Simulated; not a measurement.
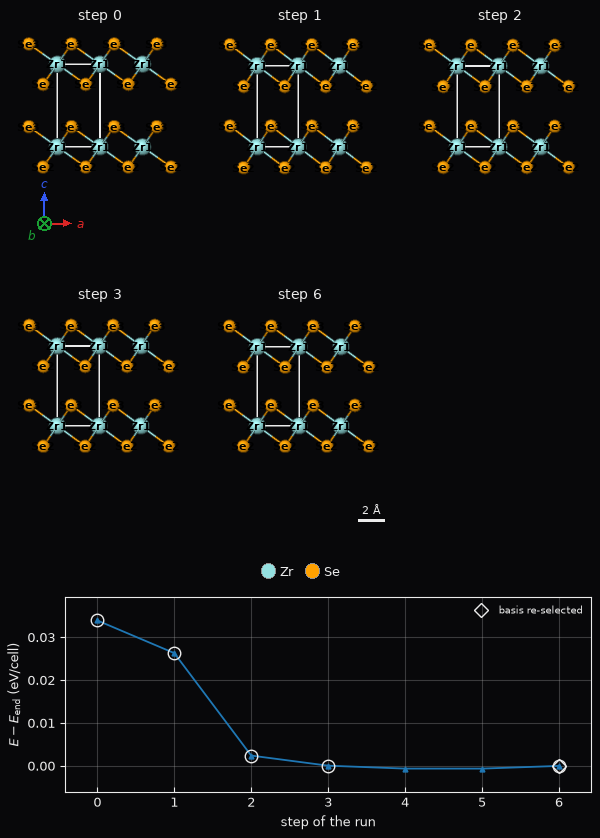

Frames of a relaxation of solid ZrSe2 (built on the database structure type), marked on the history of the run. Style: ball-and-stick. Shown: the cell of the calculation, repeated 2 × 1 × 1 with one cell outlined, along the b axis.

The calculation used DFT, PBEsol, plane waves, PAW.

Input
```yaml
crystal:
  lattice:
    - [3.8111525102, 0.0, 0.0]
    - [-1.9055762551, 3.3005548915, 0.0]
    - [0.0, 0.0, 6.39990689]
  atoms:
    - { symbol: Zr, position: [0.0, 0.0, 0.0] }
    - { symbol: Se, position: [0.66666667, 0.33333333, 0.75588241] }
    - { symbol: Se, position: [0.33333333, 0.66666667, 0.24411759] }
kpoints:
  mp_grid: { grid: [6, 6, 4] }
hamiltonian:
  xc: pbesol
scf:
  occupations: { method: fermi_dirac, width: 0.03 }
relax:
  f_tol: 0.01
  cell: {}
  max_steps: 120
output:
  write_density: true
  write_potential: true
  elf: true
  volumetric_format: npy
```

Command:
```bash
dft run input.yaml --threads 2 --pin off --max-ram 20275MiB --backend cpu --events-out ev --progress --plain --runs-dir out
```

**Describe the path.**

After 5 accepted moves (6 points after the start) the energy has fallen by 33.9 meV per cell of the calculation. Largest force component: 0.11 eV/Å at the start, 0.00016 eV/Å at the end. Pressure: −2.29 GPa at the start and 0.00 GPa at the end. The SCF was repeated once at an unchanged geometry on a basis and grid sized afresh for the cell, which shifted the energy by 0.6 meV per cell of the calculation at most. The largest moves relative to the cell, 0.087 Å, are those of Se2 and Se3. Se2 goes along −c. Zr stays in place. Cell: a = b 3.811 → 3.738 Å (−1.9 %), c 6.400 → 6.126 Å (−4.3 %). Volume −7.9 %. Among the contacts that change: Zr1–Se2 2.699 → 2.676 Å. The space group stays P-3m1 (No. 164). Energy changes below include the shifts from bases selected anew. From step 0 to 1: Se atoms move most (0.08 Å), volume −9.4 %, energy −7.6 meV per cell of the calculation. From step 1 to 2: Se atoms move most (0.02 Å), volume +3.5 %, energy −23.9 meV per cell of the calculation. From step 2 to 3: volume −0.7 %, energy −2.4 meV per cell of the calculation. From step 3 to 6: Se atoms move most (0.02 Å), volume −1.0 %, energy −0.1 meV per cell of the calculation.

| step | E − E(0), meV/atom | largest force component, eV/Å | pressure, GPa | volume, Å³/atom | note |
| --- | --- | --- | --- | --- | --- |
| 0 | 0.00 | 0.1138 | -2.29 | 26.835 |  |
| 1 | -2.54 | 0.1285 | 1.99 | 24.305 |  |
| 2 | -10.51 | 0.0231 | -0.13 | 25.145 |  |
| 3 | -11.29 | 0.0013 | -0.11 | 24.965 |  |
| 4 | -11.52 | 0.0023 | 0.01 | 24.662 |  |
| 5 | -11.52 | 0.0001 | 0.00 | 24.709 |  |
| 6 | -11.31 | 0.0002 | 0.00 | 24.709 | same geometry, new basis |

Cost: the PBEsol relaxation behind this (3 atoms in its input) took 6.6 s on 2 threads of AMD EPYC 7R13 (Zen 3), with a peak memory of 0.62 GiB. The host was shared with other jobs. The program was a development build.
